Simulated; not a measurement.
## Geometry relaxation, with input and output: TaW11Se24 (charge +1) (part 1 of 3)

TaW11Se24 (defect cell, 36 atoms in the cell, total charge +1), computed with DFT PBE+D3(BJ), scalar-relativistic, plane waves, PAW, no spin polarisation.

The structure derives from a Materials Project entry. It belongs to a series of runs on one base structure; here: Ta on a W site (a), charge +1, atoms relaxed at the host's cell. Figures and captions count atoms from 1; the log counts them from 0 in places.

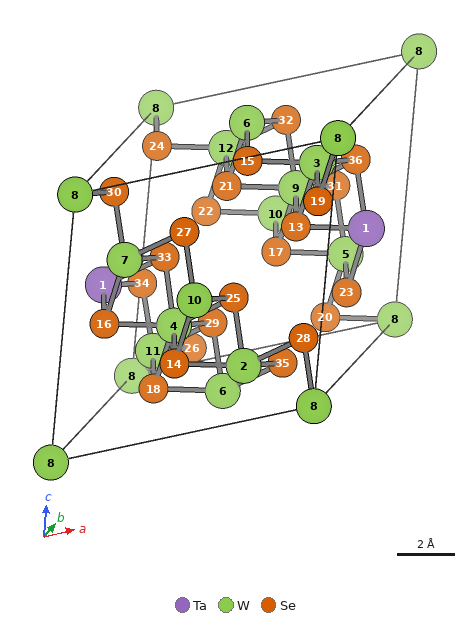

**Figure 1.** The input geometry (ball-and-stick view of the cell of the calculation, seen slightly off an axis; atoms are numbered from 1 in the order of the input). An atom can appear more than once, as a periodic image.

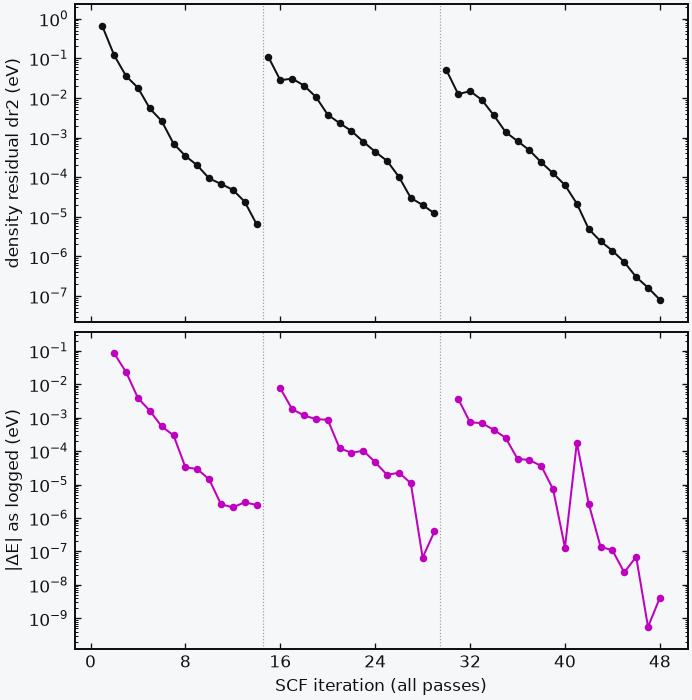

**Figure 2.** Convergence of the self-consistent field: density residual dr2 and size of the energy change against the SCF iteration. The dotted lines part the SCF passes of the relaxation: geometry steps, rejected trials and re-solves on a re-selected basis. The passes take 14, 15 and 19 iterations.

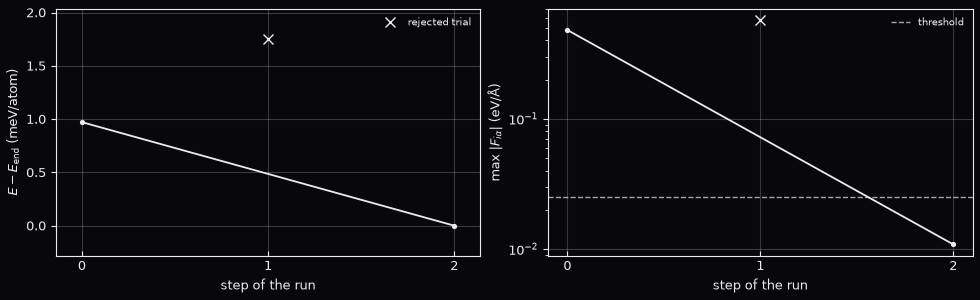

**Figure 3.** Progress of the relaxation, step by step (the first geometry is step 0 here and step 1 in the log).

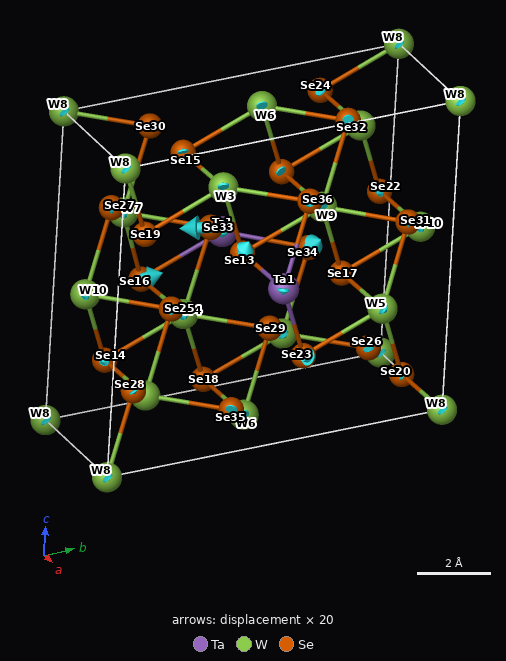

**Figure 4.** The starting structure with the displacements as teal arrows, magnified 20 times (ball-and-stick view of the cell of the calculation, seen slightly off an axis). Se33 moves most: 0.045 Å. By element the largest moves are Se 0.045 Å, Ta 0.009 Å, W 0.009 Å. The lattice vectors keep their values. Among the contacts that change: W7–Se33 2.579 → 2.540 Å, Ta1–Se16 2.604 → 2.568 Å, W5–Se34 2.514 → 2.539 Å, W11–Se34 2.516 → 2.539 Å. After 2 geometry steps the energy has fallen by 1.0 meV per atom. Largest force component: 0.48 eV/Å at the start, 0.011 eV/Å at the end. The line search rejected the trial step at point 1 (counted from 0) and went back. (Atoms are counted from 1 in the order of the input.)

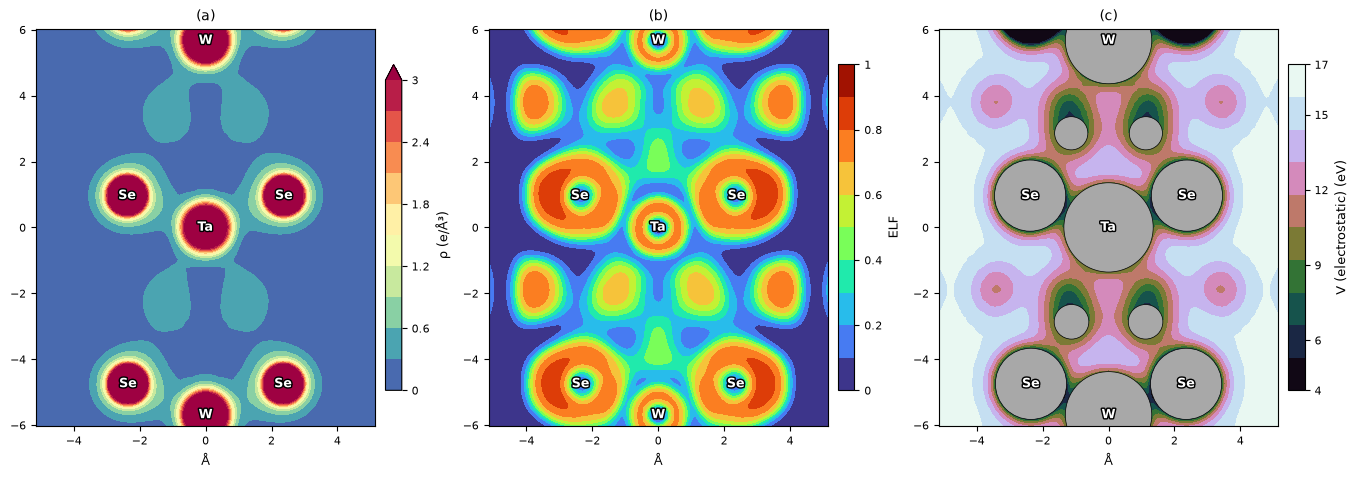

**Figure 5.** (a) valence electron density; (b) electron localisation function; (c) electrostatic potential (local pseudopotential plus Hartree) felt by an electron on the (101) plane of the calculation cell. Grey discs, where drawn, cover atomic cores. Atoms in the plane: Ta, W and Se. W–Se (2.54 Å): ρ is about 0.55 e/Å³ halfway; the ELF is about 0.55 at the midpoint. Ta–Se (2.57 Å): ρ is about 0.5 e/Å³ halfway; the ELF is about 0.50 at the midpoint. Away from the nuclei the density in this plane falls to 0.007 e/Å³ at its lowest. The strong features right at Ta and W lie inside the PAW spheres (semicore, d or f shells) and say nothing about bonding. Outside the cores the potential energy rises away from the atoms and is highest about 2.5 Å from the nearest atoms; outside the discs it spans about 12 eV, and its zero is arbitrary. The fields are those of the smooth PAW valence density.

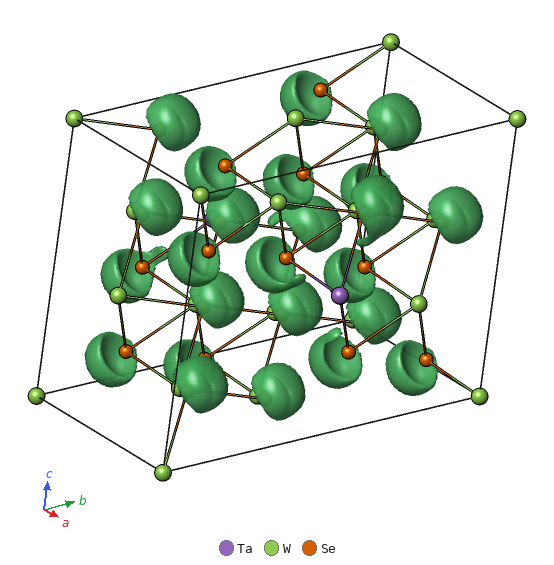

**Figure 6.** Isosurface of the ELF at 0.8 (green), seen slightly off an axis. Core shells and regions of very low density are left out. Sticks mark near contacts. The outline is the calculation cell. Values along some short contacts: W–Se (2.53 Å): the ELF is about 0.55 at the midpoint. Ta–Se (2.57 Å): the ELF is about 0.50 at the midpoint.

The input and output of the run follow.

Input file
```yaml
crystal:
  lattice:
    - [-6.5580194501, -1.0e-10, -7.0056146714]
    - [3.279009725, 5.6794114423, -7.0056146714]
    - [3.2790097251, -5.6794114423, -7.0056146714]
  atoms:
    - { symbol: Ta, position: [-0.0003835384, 0.4996470276, 0.5006752753] }
    - { symbol: W, position: [0.6665321687, 0.1662175829, 0.1663239184] }
    - { symbol: W, position: [0.8321498375, 0.3324360442, 0.8347997955] }
    - { symbol: W, position: [0.3350017791, 0.3318584394, 0.3325346169] }
    - { symbol: W, position: [0.8327450309, 0.8347062731, 0.3319350687] }
    - { symbol: W, position: [0.4997144937, 0.4996847698, 7.61122e-05] }
    - { symbol: W, position: [0.1678456236, 0.164699266, 0.6670340623] }
    - { symbol: W, position: [-6.2748e-06, -2.1838e-05, -0.000504588] }
    - { symbol: W, position: [0.6649811537, 0.6669535045, 0.6676273045] }
    - { symbol: W, position: [0.5002742061, -0.0005921079, 0.499782869] }
    - { symbol: W, position: [0.1672577868, 0.6675352273, 0.1647754589] }
    - { symbol: W, position: [0.333447195, 0.8331648744, 0.8332755485] }
    - { symbol: Se, position: [0.7489610862, 0.4181695499, 0.5871502499] }
    - { symbol: Se, position: [0.4202273137, 0.0852300543, 0.2527028324] }
    - { symbol: Se, position: [0.5855247535, 0.2525946817, 0.9200394444] }
    - { symbol: Se, position: [0.0892695437, 0.2457705191, 0.418800773] }
    - { symbol: Se, position: [0.5867260597, 0.7526002154, 0.419672958] }
    - { symbol: Se, position: [0.2528997546, 0.4195916453, 0.086517002] }
    - { symbol: Se, position: [0.9199066805, 0.0864176273, 0.7526783921] }
    - { symbol: Se, position: [0.7529154691, 0.9199346551, 0.0853040313] }
    - { symbol: Se, position: [0.4187724918, 0.5863042682, 0.7534620669] }
    - { symbol: Se, position: [0.2536542726, 0.9184752307, 0.5864087611] }
    - { symbol: Se, position: [0.9209145731, 0.5867683053, 0.25046615] }
    - { symbol: Se, position: [0.0866008587, 0.7533545297, 0.9185801387] }
    - { symbol: Se, position: [0.5812087431, 0.2460279856, 0.4131848133] }
    - { symbol: Se, position: [0.2470786393, 0.9141673477, 0.0795612003] }
    - { symbol: Se, position: [0.4144724318, 0.0794458904, 0.746873009] }
    - { symbol: Se, position: [0.9133978578, 0.0809069024, 0.2461166871] }
    - { symbol: Se, position: [0.413277208, 0.5797954453, 0.2468832496] }
    - { symbol: Se, position: [0.0801077076, 0.2467896875, 0.9130557261] }
    - { symbol: Se, position: [0.7470902015, 0.9129705241, 0.5798745126] }
    - { symbol: Se, position: [0.5797480878, 0.7467779275, 0.9142605413] }
    - { symbol: Se, position: [0.2510709251, 0.4150129466, 0.5796444574] }
    - { symbol: Se, position: [0.0788028309, 0.7486335665, 0.4091204851] }
    - { symbol: Se, position: [0.7463405254, 0.4130689375, 0.081013831] }
    - { symbol: Se, position: [0.91123875, 0.5806575645, 0.7503860223] }
  host:
    lattice:
      - [3.2790097251, 0.0, 0.0]
      - [-1.6395048626, 2.8397057211, 0.0]
      - [0.0, 0.0, 7.0056146714]
    atoms:
      - { symbol: W, position: [0.0, 0.0, 0.0] }
      - { symbol: Se, position: [0.3333333333, 0.6666666667, 0.2405572697] }
      - { symbol: Se, position: [0.3333333333, 0.6666666667, 0.7594427303] }
total_charge: 1
basis:
  ecutwfc: 420
  xc_grid: 2
kpoints:
  mp_grid: { grid: [2, 2, 2], shift: [0.5, 0.5, 0.5] }
hamiltonian:
  xc: pbe
  dispersion: d3bj
scf:
  occupations: { method: gaussian, width: 0.01 }
output:
  forces: true
  stress: false
  eigenvalues: true
  charged_corrections:
    defect_position: [0.0, 0.5, 0.5]
    epsilon: [[14.1909, 0.0, 0.0], [0.0, 14.1909, 0.0], [0.0, 0.0, 5.3021]]
  write_density: true
  write_potential: true
  elf: true
  volumetric_format: npy
relax:
  adjacent_minimum: "off"
  f_tol: 0.025
  max_steps: 45
```

Command:
```bash
dft run input.yaml --threads 4 --pin off --max-ram 10240MiB --backend cpu --events-out ev --progress --plain --runs-dir out
```

What the program printed
```
Engine: dft, x86_64-unknown-linux-gnu
Pseudopotentials: kind: paw
Pseudopotential: Ta, paw, valence charge 13, recommended cutoff 420 eV (normal), Ta.paw
Pseudopotential: W, paw, valence charge 14, recommended cutoff 420 eV (normal), W.paw
Pseudopotential: Se, paw, valence charge 16, recommended cutoff 420 eV (normal), Se.paw
Functional definition: PBE
  parameter kappa = 0.804
  parameter beta = 0.06672455060314922
  exchange = pbe_x(kappa = kappa, mu = beta*pi^2/3)
  correlation = pbe_c(beta = beta)
Crystal: 36 atoms, lattice volume = 782.787 Å³
Basis set: ecut = 420 eV, 15245 PW (Γ), exchange–correlation on 144×144×144 points (8 copies of the dense FFT grid, shifted against one another)
Bands: 330, of which v1, the nominal top of the filled ones, is band 275 counted from 1 (274 counted from 0)
Symmetry: 1 space group operations
Space group: P1 (ITA 1), of the structure as read, at distance tolerance 9.2e-5 Å
k-points: 4 of 8 (time reversal used)
Non-local potential: Ta, projectors of the file, l = 0: 3, l = 1: 2, l = 2: 2, l = 3: 1
Non-local potential: W, projectors of the file, l = 0: 3, l = 1: 2, l = 2: 2, l = 3: 1
Non-local potential: Se, projectors of the file, l = 0: 2, l = 1: 2, l = 2: 3, l = 3: 1
PAW form: soft (Blöchl's): semilocal exchange-correlation on the pseudo side does not see the compensation charge
PAW one-centre angular grid: Ta, 590 points (default); XC on 64 Gauss nodes
PAW one-centre angular grid: W, 590 points (default); XC on 64 Gauss nodes
PAW one-centre angular grid: Se, 590 points (default); XC on 64 Gauss nodes
Initial density: superposition of atomic densities (neutral atoms scaled as one to the charged cell's electrons: chi_scale 0, normalization atom), corrected by the library's trained network
Initial wavefunctions: pseudopotential atomic-orbital guess
Functional: x = pbe(κ = 0.804, μ = 0.2195149727645171), c = pbe(β = 0.06672455060314922)
SCF iter   1: F=—  HF=-255470.124872 eV  |F-HF|=—  |Δ(HF+E_count)|=         —  Δρ=7.16e-3  dr2=6.42e-1  ethr=1.77e-3  ⟨swp⟩=6.0  Hψ=4408  notcnv=0  defer=100
preconditioner: auto → LDOS  [insulator: Δε(μ)=0.022 eV  Ē_g=8.603 eV  σ=0.010 eV  W_gap=0.59  n_scr=214 (ndim 8)  ℏωp=19.4 eV  f_vac=0.128  D(μ)=76.14/eV (n_scr^D=974)  ε∞_Penn≈6.1  β→1.0]
SCF iter   2: F=—  HF=-255470.041990 eV  |F-HF|=—  |Δ(HF+E_count)|=   8.29e-2  Δρ=3.56e-3  dr2=1.18e-1  ethr=1.17e-4  ⟨swp⟩=3.2  Hψ=2515  notcnv=0  defer=192
SCF iter   3: F=—  HF=-255470.019063 eV  |F-HF|=—  |Δ(HF+E_count)|=   2.29e-2  Δρ=1.17e-3  dr2=3.56e-2  ethr=2.14e-5  ⟨swp⟩=2.0  Hψ=2208  notcnv=0  defer=192
SCF iter   4: F=—  HF=-255470.015204 eV  |F-HF|=—  |Δ(HF+E_count)|=   3.86e-3  Δρ=8.15e-4  dr2=1.80e-2  ethr=6.46e-6  ⟨swp⟩=2.0  Hψ=1432  notcnv=0  defer=192
SCF iter   5: F=—  HF=-255470.013598 eV  |F-HF|=—  |Δ(HF+E_count)|=   1.61e-3  Δρ=5.95e-4  dr2=5.41e-3  ethr=3.28e-6  ⟨swp⟩=2.0  Hψ=1451  notcnv=0  defer=192
SCF iter   6: F=—  HF=-255470.013050 eV  |F-HF|=—  |Δ(HF+E_count)|=   5.48e-4  Δρ=3.63e-4  dr2=2.61e-3  ethr=9.84e-7  ⟨swp⟩=2.0  Hψ=1365  notcnv=0  defer=192
SCF iter   7: F=—  HF=-255470.012755 eV  |F-HF|=—  |Δ(HF+E_count)|=   2.96e-4  Δρ=2.13e-4  dr2=7.01e-4  ethr=4.74e-7  ⟨swp⟩=2.0  Hψ=1446  notcnv=0  defer=192
SCF iter   8: F=—  HF=-255470.012722 eV  |F-HF|=—  |Δ(HF+E_count)|=   3.30e-5  Δρ=1.51e-4  dr2=3.44e-4  ethr=1.28e-7  ⟨swp⟩=1.8  Hψ=1348  notcnv=0  defer=192
SCF iter   9: F=—  HF=-255470.012693 eV  |F-HF|=—  |Δ(HF+E_count)|=   2.91e-5  Δρ=1.02e-4  dr2=1.98e-4  ethr=6.26e-8  ⟨swp⟩=2.0  Hψ=1425  notcnv=0  defer=192
SCF iter  10: F=—  HF=-255470.012678 eV  |F-HF|=—  |Δ(HF+E_count)|=   1.44e-5  Δρ=6.25e-5  dr2=9.33e-5  ethr=3.60e-8  ⟨swp⟩=2.0  Hψ=1419  notcnv=0  defer=192
SCF iter  11: F=—  HF=-255470.012676 eV  |F-HF|=—  |Δ(HF+E_count)|=   2.57e-6  Δρ=4.79e-5  dr2=6.74e-5  ethr=1.70e-8  ⟨swp⟩=2.0  Hψ=1410  notcnv=0  defer=192
SCF iter  12: F=—  HF=-255470.012674 eV  |F-HF|=—  |Δ(HF+E_count)|=   2.08e-6  Δρ=3.98e-5  dr2=4.80e-5  ethr=1.22e-8  ⟨swp⟩=1.0  Hψ=1128  notcnv=0  defer=192
SCF iter  13: F=—  HF=-255470.012671 eV  |F-HF|=—  |Δ(HF+E_count)|=   2.96e-6  Δρ=2.90e-5  dr2=2.40e-5  ethr=8.72e-9  ⟨swp⟩=2.0  Hψ=1254  notcnv=0  defer=192
SCF iter  14: F=-255470.012663 eV  HF=-255470.012668 eV  |F-HF|=5.08e-6  |Δ(HF+E_count)|=   2.44e-6  Δρ=1.69e-5  dr2=6.51e-6  ethr=2.84e-9  ⟨swp⟩=16.0  Hψ=13548  notcnv=0
SCF 1 converged in 14 iterations: F = -255470.012663 eV  dr2 = 6.51e-6
  greatest PAW one-centre occupation: 1.000 electrons in one spin orbital (limit 2), on the Se atom at site 33 (counted from 0), in its partial waves of l = 2
relax step   1: F+E_penalty+E_count = -255470.01266311 eV  Δ(F+E_penalty+E_count) = +0.000e0 eV  max|allowed force component| = 4.816e-1 eV/Å  Δτ_max = 0.0000 Å  (14 SCF iters, dr2 threshold 1.56e-5 eV, accepted)
Initial density: handed on by an earlier stage of this run
Initial wavefunctions: those handed on with the density
iter 1 solved again at ethr=1.99e-5 eV; its pass at ethr=3.10e-3 eV (dr2=1.09e-1 eV) is discarded
```

Time and hardware: the PBE+D3(BJ) relaxation behind this (36 atoms in its input) took 2.1 min (wall time) on 4 threads of Intel Xeon 6975P-C (Granite Rapids), with a peak memory of 4.7 GiB. The machine was shared, so the time is rough. The program was a development build.
